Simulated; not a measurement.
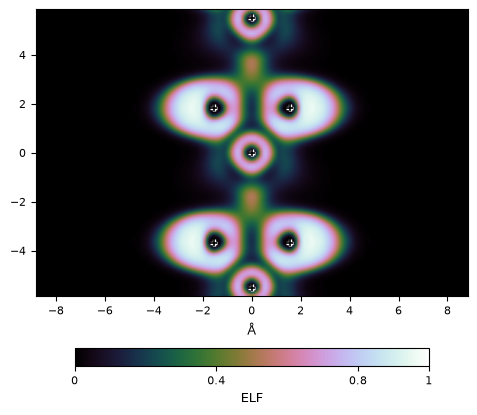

The electron localisation function on a plane through atoms (crosses mark nuclei in the plane).

Computed with Kohn-Sham DFT of a periodic cell, PBEsol, built-in PAW.

Candidates:
A. NaTiO$_{2}$, a = 3.01 Å, b = 3.01 Å, c = 16.52 Å, α = 90.00°, β = 90.00°, γ = 120.00°. Space group R-3m; a cell that goes back to a database of computed crystals (as listed there, or changed since), not necessarily the ambient phase; computed pressure about −7 GPa in this cell.
B. WS$_{2}$, a = 3.18 Å, b = 3.18 Å, c = 16.95 Å, α = 90.00°, β = 90.00°, γ = 120.00°. Space group P-6m2; a cell that goes back to a database of computed crystals (as listed there, or changed since), not necessarily the ambient phase.
C. SnPt, a = 3.97 Å, b = 3.97 Å, c = 5.30 Å, α = 90.00°, β = 90.00°, γ = 120.00°. Space group P6₃/mmc; computed pressure about 20 GPa in this cell.

> Which system is this?

Candidate B: WS$_{2}$ on the (110) plane of the conventional cell, which holds W and S. W–S (2.41 Å): the ELF peaks at about 0.85 in the valence shell of S, 0.8 Å from its nucleus, and is about 0.50 at the midpoint.

Wall-clock times: PBEsol single point (4 atoms), 2.9 s; PBEsol cell relaxation (4 atoms), 15 s; PBEsol band structure (3 atoms), 20 s. They ran on 2 threads of Arm Neoverse V2. This isn't a like-for-like benchmark. The hosts were shared with other jobs. The program was a development build.
